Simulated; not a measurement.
**Run report: Ni$_{3}$Si, geometry relaxation (part 2 of 3)**

The same run, continued: Ni$_{3}$Si (interface cell, 24 atoms in the cell); DFT PBE, scalar-relativistic, plane waves, PAW, no spin polarisation; cutoff 420 eV, 12×12×3 k-mesh, Gaussian smearing of 0.1 eV. The structure derives from an entry of the Crystallography Open Database. It belongs to a series of runs on one base structure; here: symmetric tilt boundary Sigma 3 (1 1 1), mirror on a plane, shift [0, 0].

Geometry of the input (Å; fractional positions):
```
4.9586  0.0000  0.0000
-2.4793  4.2943  0.0000
0.0000  0.0000  12.1461
Ni -0.0000  0.5000  0.0000
Si 0.0000  0.0000  0.0000
Si 0.6667  0.3333  0.1667
Si 0.3333  0.6667  0.3333
Ni 0.5000  0.5000  0.0000
Ni 0.8333  0.1667  0.3333
Ni 0.1667  0.8333  0.1667
Ni 0.5000  0.0000  0.0000
Ni 0.1667  0.3333  0.1667
Ni 0.8333  0.6667  0.3333
Ni 0.6667  0.8333  0.1667
Ni 0.3333  0.1667  0.3333
Si 0.6667  0.3333  0.8333
Si 0.3333  0.6667  0.6667
Ni 0.8333  0.1667  0.6667
Ni 0.1667  0.8333  0.8333
Ni 0.1667  0.3333  0.8333
Ni 0.8333  0.6667  0.6667
Ni -0.0000  0.5000  0.5000
Ni 0.6667  0.8333  0.8333
Ni 0.3333  0.1667  0.6667
Si -0.0000  1.0000  0.5000
Ni 0.5000  0.5000  0.5000
Ni 0.5000  1.0000  0.5000
```

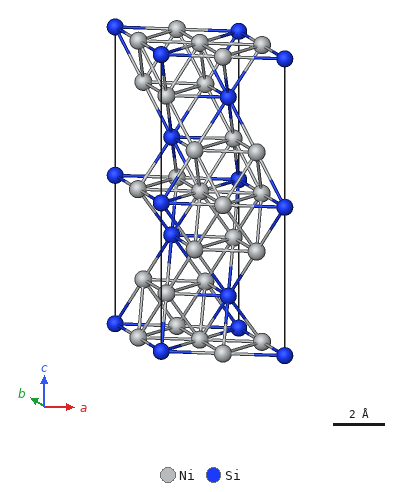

**Figure 1.** The geometry at step 5 of the log (ball-and-stick view of the cell of the calculation, seen slightly off an axis).

```
basis re-selected at this cell: Δ(F+E_penalty+E_count) = +5.973e-5 eV, ΔP = +0.000 GPa vs the last step (what re-selecting the basis moved, of the pressure what is left beyond the Pulay correction that the steps carried, after the strain that the cell walked since its last selection, with what the two solves' SCF thresholds leave and, on support functions, any second-order correction that the steps lacked; it is no measure of the basis error at this ecutwfc). This SCF's stress stands 4.42e-2 GPa from its target on what of the cell is left free (relax.cell.stress_tol is 1.00e-1 GPa) and its largest allowed force component is 1.05e-3 eV/Å (relax.f_tol is 2.00e-2 eV/Å): within both
SCF converged after 7 iterations
Free energy (F): -108940.248834 eV
Harris-Foulkes:  -108940.248834 eV  (|F-HF|=2.91e-11)
Internal energy: -108940.183865 eV  (E = F + TS)
E sigma→0 (E₀):  -108940.216350 eV
Entropy (-TS):   -0.064969 eV (-2.707 meV/atom)
Fermi energy:    17.550038 eV
--- Per-component energies (eV) ---
  E_band       = -5055.667070
  E_kinetic    = 5376.825272
  E_local      = -69840.681354  (includes V_loc(G=0)·N_el)
  E_nonlocal   = 11594.689123
  E_hartree    = 29795.302123
  E_xc         = -1878.793256
  E_vxc        = -2278.229213  (∫ρ·V_xc dr)
  E_paw        = -32426.244666  (= ΣΔE_a)
  E_vpaw       = -9498.884421  (= ΣTr[D̂ρ^β])
  E_aug_tail   = 0.009194  (compensation charges beyond the density's cutoff)
  E_ewald      = -51561.290301
  E_smearing   = -0.064969  (= −TS)
  E_closure    = -0.000000  (closes the sum)
  Σ components = -108940.248834   (vs F -108940.248834, Δ=0.00e0)
--- Forces (eV/Å), atoms counted from 1 ---
  atom   1  Ni     0.00066755     0.00038541    -0.00000000
  atom   2  Si     0.00000000     0.00000000    -0.00000000
  atom   3  Si     0.00000000    -0.00000000    -0.00017218
  atom   4  Si    -0.00000000     0.00000000     0.00017218
  atom   5  Ni    -0.00066755     0.00038541    -0.00000000
  atom   6  Ni    -0.00001125     0.00000650     0.00104846
  atom   7  Ni     0.00001125    -0.00000650    -0.00104846
  atom   8  Ni    -0.00000000    -0.00077082     0.00000000
  atom   9  Ni     0.00000000     0.00001299    -0.00104846
  atom  10  Ni    -0.00000000    -0.00001299     0.00104846
  atom  11  Ni    -0.00001125    -0.00000650    -0.00104846
  atom  12  Ni     0.00001125     0.00000650     0.00104846
  atom  13  Si    -0.00000000    -0.00000000     0.00017218
  atom  14  Si     0.00000000     0.00000000    -0.00017218
  atom  15  Ni    -0.00001125     0.00000650    -0.00104846
  atom  16  Ni     0.00001125    -0.00000650     0.00104846
  atom  17  Ni     0.00000000     0.00001299     0.00104846
  atom  18  Ni    -0.00000000    -0.00001299    -0.00104846
  atom  19  Ni    -0.00066755    -0.00038541     0.00000000
  atom  20  Ni    -0.00001125    -0.00000650     0.00104846
  atom  21  Ni     0.00001125     0.00000650    -0.00104846
  atom  22  Si     0.00000000    -0.00000000     0.00000000
  atom  23  Ni     0.00066755    -0.00038541     0.00000000
  atom  24  Ni     0.00000000     0.00077082    -0.00000000
  max |Σ_I F_I| component: 2.36e-17 eV/Å
--- Stress (GPa, compression-positive) ---
        0.729536       0.000000       0.000000
        0.000000       0.729536      -0.000000
        0.000000      -0.000000       0.044227
  P = ⅓ Tr σ = 0.5011 GPa (5.011 kbar)
--- Band table (eV; the first three rows and the last of 38) ---
  k-point 0: bands = ["-85.6347", "-85.6287", "-85.6285", "-85.6170", "-85.6157", "-85.6106", "-85.6106", "-85.6102", "-85.6078", "-85.6078", "-85.6073", "-85.6073", "-85.6020", "-85.6020", "-85.6010", "-85.6010", "-85.5985", "-85.5985", "-46.1373", "-46.1316", "-46.1260", "-46.1260", "-46.1223", "-46.1223", "-46.1203", "-46.1177", "-46.1081", "-46.1081", "-46.1024", "-46.1024", "-46.0912", "-46.0911", "-46.0911", "-46.0890", "-46.0785", "-46.0785", "-46.0690", "-46.0673", "-46.0673", "-46.0521",
      "-46.0490", "-46.0490", "-46.0478", "-46.0431", "-46.0431", "-46.0395", "-46.0269", "-46.0170", "-46.0170", "-46.0109", "-46.0026", "-45.9964", "-45.9944", "-45.9944", "-45.9886", "-45.9849", "-45.9849", "-45.9633", "-45.9306", "-45.9306", "-45.9305", "-45.9305", "-45.9182", "-45.8965", "-45.8738", "-45.8738", "-45.8724", "-45.8724", "-45.8547", "-45.8547", "-45.8547", "-45.8547", "5.5353", "6.4490", "6.5129", "8.6222", "8.6825", "9.3826", "11.8013", "11.8539",
      "12.2934", "12.6599", "12.7821", "12.7821", "12.8428", "12.8428", "12.8591", "13.1501", "13.1501", "13.1617", "13.1617", "13.1727", "13.1727", "13.2436", "13.3161", "13.3161", "13.4627", "13.5733", "13.6774", "13.8647", "13.8647", "13.9177", "13.9177", "14.0401", "14.2159", "14.2159", "14.2613", "14.2613", "14.3480", "14.3480", "14.3694", "14.3694", "14.6572", "14.6775", "14.7121", "14.7372", "14.9979", "15.1813", "15.1813", "15.2391",
      "15.2391", "15.3258", "15.3739", "15.3739", "15.4774", "15.4774", "15.5864", "15.6406", "15.6406", "15.7204", "15.7489", "15.7795", "15.8163", "15.9178", "15.9178", "16.0796", "16.0796", "16.1047", "16.1047", "16.1055", "16.1055", "16.1877", "16.1877", "16.2066", "16.2066", "16.2585", "16.2585", "16.4714", "16.4860", "16.4860", "16.4959", "16.4959", "16.6002", "16.6002", "16.7601", "16.7656", "16.7752", "16.7752", "16.7966", "16.7966",
      "16.8512", "16.8512", "16.9185", "17.1129", "17.1827", "17.2759", "17.3188", "17.3481", "17.3776", "17.3875", "17.4129", "17.4428", "17.4994", "17.5504", "17.5976", "17.5976", "17.6422", "17.6422", "17.6922", "17.6922", "17.7534", "17.7534", "18.2835", "18.2835", "18.5065", "18.5065", "19.2661", "19.5015", "21.2710", "21.4225", "21.7727", "21.7727", "21.9244", "21.9244", "21.9430", "22.7652", "22.7652", "22.9823", "22.9823", "23.7417",
      "23.9053", "24.6373", "24.6952", "25.2829", "25.2829", "25.3897", "25.3897", "25.4571", "25.4571"]
  k-point 1: bands = ["-85.6340", "-85.6319", "-85.6246", "-85.6204", "-85.6130", "-85.6109", "-85.6102", "-85.6102", "-85.6092", "-85.6092", "-85.6056", "-85.6056", "-85.6035", "-85.6035", "-85.5999", "-85.5999", "-85.5988", "-85.5988", "-46.1360", "-46.1332", "-46.1259", "-46.1259", "-46.1242", "-46.1242", "-46.1194", "-46.1182", "-46.1041", "-46.1041", "-46.0973", "-46.0973", "-46.0956", "-46.0956", "-46.0908", "-46.0897", "-46.0864", "-46.0864", "-46.0656", "-46.0609", "-46.0609", "-46.0576",
      "-46.0536", "-46.0536", "-46.0463", "-46.0425", "-46.0352", "-46.0352", "-46.0234", "-46.0234", "-46.0225", "-46.0151", "-45.9936", "-45.9928", "-45.9910", "-45.9910", "-45.9900", "-45.9865", "-45.9865", "-45.9741", "-45.9306", "-45.9306", "-45.9306", "-45.9306", "-45.9108", "-45.9006", "-45.8735", "-45.8735", "-45.8728", "-45.8728", "-45.8547", "-45.8547", "-45.8547", "-45.8547", "5.6438", "5.9641", "7.1585", "7.9265", "9.1414", "9.3402", "11.9141", "12.1008",
      "12.1586", "12.6815", "12.7019", "12.7814", "12.8313", "12.8313", "12.8911", "12.8911", "12.9738", "12.9738", "13.0364", "13.0364", "13.3233", "13.3233", "13.3840", "13.3840", "13.6755", "13.6901", "13.8548", "13.9374", "13.9374", "13.9600", "13.9600", "13.9980", "14.0778", "14.0778", "14.1468", "14.1468", "14.3977", "14.3977", "14.4608", "14.4608", "14.6692", "14.6767", "14.7251", "14.7339", "15.0084", "15.1486", "15.1486", "15.2478",
      "15.2478", "15.2610", "15.3154", "15.3154", "15.3768", "15.3875", "15.3875", "15.5262", "15.6968", "15.8705", "15.8705", "15.9382", "15.9382", "16.0000", "16.0710", "16.0798", "16.0798", "16.1042", "16.1042", "16.1437", "16.1437", "16.1958", "16.1958", "16.2330", "16.2330", "16.2405", "16.2405", "16.4173", "16.4487", "16.4487", "16.4755", "16.4755", "16.5366", "16.5789", "16.5789", "16.6462", "16.6462", "16.8264", "16.8264", "16.8518",
      "16.8518", "16.9283", "17.0370", "17.0530", "17.1489", "17.2268", "17.3525", "17.3603", "17.3638", "17.4004", "17.4085", "17.4218", "17.4218", "17.4342", "17.4648", "17.4648", "17.5042", "17.5275", "17.9322", "17.9322", "18.0488", "18.0488", "18.2349", "18.2349", "18.4046", "18.4046", "19.4450", "19.5151", "21.0828", "21.4320", "21.7927", "21.7927", "21.8618", "21.8618", "22.7017", "22.7563", "22.9640", "22.9640", "23.0668", "23.0668",
      "23.4906", "24.3583", "24.4866", "24.4866", "24.5478", "24.5478", "25.4810", "26.0249", "26.4891"]
  k-point 2: bands = ["-85.6344", "-85.6284", "-85.6282", "-85.6169", "-85.6155", "-85.6109", "-85.6106", "-85.6100", "-85.6080", "-85.6078", "-85.6077", "-85.6073", "-85.6022", "-85.6020", "-85.6012", "-85.6010", "-85.5987", "-85.5985", "-46.1363", "-46.1308", "-46.1256", "-46.1249", "-46.1234", "-46.1212", "-46.1178", "-46.1164", "-46.1078", "-46.1067", "-46.1020", "-46.1012", "-46.0912", "-46.0903", "-46.0890", "-46.0869", "-46.0778", "-46.0769", "-46.0697", "-46.0674", "-46.0663", "-46.0525",
      "-46.0507", "-46.0485", "-46.0482", "-46.0437", "-46.0434", "-46.0384", "-46.0270", "-46.0180", "-46.0178", "-46.0131", "-46.0011", "-45.9968", "-45.9949", "-45.9935", "-45.9897", "-45.9857", "-45.9852", "-45.9628", "-45.9336", "-45.9330", "-45.9311", "-45.9310", "-45.9172", "-45.8963", "-45.8758", "-45.8748", "-45.8742", "-45.8729", "-45.8559", "-45.8559", "-45.8547", "-45.8546", "5.5894", "6.4980", "6.5632", "8.6460", "8.6986", "9.3603", "11.7394", "11.7616",
      "12.2491", "12.3427", "12.4223", "12.5891", "12.7615", "12.8840", "12.8935", "12.9450", "13.0130", "13.1782", "13.2053", "13.3389", "13.3756", "13.4184", "13.4196", "13.5075", "13.5752", "13.5808", "13.6645", "13.8280", "13.8374", "13.8948", "13.9071", "14.0514", "14.2126", "14.2294", "14.2443", "14.2619", "14.3380", "14.3740", "14.3971", "14.4287", "14.6528", "14.6799", "14.7343", "14.7609", "15.0264", "15.1817", "15.1879", "15.2188",
      "15.2421", "15.3242", "15.3727", "15.3897", "15.4525", "15.4726", "15.5085", "15.5306", "15.5632", "15.6820", "15.7658", "15.7758", "15.7826", "15.8485", "15.8491", "16.0538", "16.0920", "16.0947", "16.1504", "16.1774", "16.1801", "16.2008", "16.2068", "16.2269", "16.2425", "16.2438", "16.2791", "16.4299", "16.4453", "16.4643", "16.5338", "16.5358", "16.5710", "16.5916", "16.7461", "16.7600", "16.7632", "16.7638", "16.7666", "16.7880",
      "16.8082", "16.8542", "16.8927", "17.1100", "17.1236", "17.1718", "17.2519", "17.2714", "17.3299", "17.3462", "17.3683", "17.4053", "17.4534", "17.4617", "17.6029", "17.7221", "17.7728", "17.7821", "17.8137", "17.8313", "17.8368", "17.8442", "18.2302", "18.3886", "18.6766", "18.8169", "19.2945", "19.5778", "20.9727", "21.4489", "21.7861", "21.8732", "21.9404", "22.0265", "22.4075", "22.8344", "22.9333", "23.0380", "23.0562", "23.8233",
      "23.8436", "24.2336", "24.2391", "24.7904", "25.1246", "25.1890", "25.3756", "25.7049", "25.9259"]
  k-point 37: bands = ["-85.6226", "-85.6226", "-85.6207", "-85.6202", "-85.6156", "-85.6156", "-85.6132", "-85.6132", "-85.6097", "-85.6082", "-85.6070", "-85.6070", "-85.6033", "-85.6025", "-85.6025", "-85.6022", "-85.6015", "-85.6015", "-46.1161", "-46.1161", "-46.1158", "-46.1115", "-46.1115", "-46.1097", "-46.0915", "-46.0915", "-46.0899", "-46.0867", "-46.0867", "-46.0863", "-46.0826", "-46.0791", "-46.0791", "-46.0786", "-46.0728", "-46.0728", "-46.0577", "-46.0577", "-46.0553", "-46.0528",
      "-46.0515", "-46.0486", "-46.0486", "-46.0413", "-46.0313", "-46.0313", "-46.0264", "-46.0264", "-46.0212", "-46.0212", "-46.0067", "-46.0067", "-46.0036", "-46.0036", "-45.9961", "-45.9961", "-45.9951", "-45.9906", "-45.9582", "-45.9553", "-45.9430", "-45.9401", "-45.9179", "-45.9179", "-45.9034", "-45.9034", "-45.8814", "-45.8806", "-45.8651", "-45.8651", "-45.8636", "-45.8636", "7.7424", "7.7424", "7.8679", "7.9850", "8.2463", "8.2463", "10.4337", "10.4337",
      "10.5353", "11.0806", "11.1344", "11.1344", "12.4022", "12.4022", "12.4023", "12.8103", "12.8755", "12.8755", "13.4782", "13.4782", "13.6251", "13.6402", "13.6991", "13.6991", "13.8633", "13.8637", "13.8637", "13.9057", "13.9622", "13.9622", "14.4553", "14.4553", "14.4819", "14.5352", "14.5682", "14.5682", "14.6599", "14.6599", "14.7030", "14.7611", "14.7897", "14.7897", "14.8091", "14.8158", "14.8158", "14.9069", "14.9975", "14.9975",
      "15.0979", "15.1053", "15.1192", "15.1192", "15.3268", "15.3268", "15.3700", "15.3700", "15.4665", "15.5985", "15.5985", "15.6469", "15.6469", "15.6686", "15.8341", "15.8700", "15.9311", "15.9311", "16.0092", "16.0092", "16.1831", "16.1833", "16.1833", "16.2150", "16.2150", "16.2496", "16.2808", "16.3077", "16.3701", "16.3701", "16.3957", "16.3957", "16.4255", "16.4347", "16.5167", "16.5167", "16.5943", "16.6021", "16.6021", "16.6043",
      "16.6803", "16.6803", "16.7451", "16.7451", "16.7567", "16.8246", "17.0001", "17.0001", "17.0257", "17.1635", "17.1635", "17.1990", "17.2460", "17.2460", "18.0557", "18.0557", "18.3783", "18.9508", "19.1477", "19.1477", "19.7305", "19.7305", "19.8688", "19.8831", "19.8831", "19.9994", "20.5820", "20.7648", "20.7648", "21.0829", "21.5093", "21.5093", "22.6052", "22.6052", "22.8126", "23.6053", "23.6053", "23.7974", "24.2628", "24.2628",
      "24.4664", "24.8095", "25.4437", "25.4437", "25.9086", "25.9086", "26.3109", "26.3109", "26.5299"]
```

A run of the PBE cell relaxation behind this (24 atoms in its input) needed 72 s on 4 threads of AMD EPYC 9R45 (Zen 5), with a peak memory of 2.4 GiB. Command: `dft run input.yaml --threads 4 --pin off --max-ram 11264MiB --backend cpu --events-out ev --progress --plain --runs-dir out`. The host was shared with other jobs. The program was a development build.
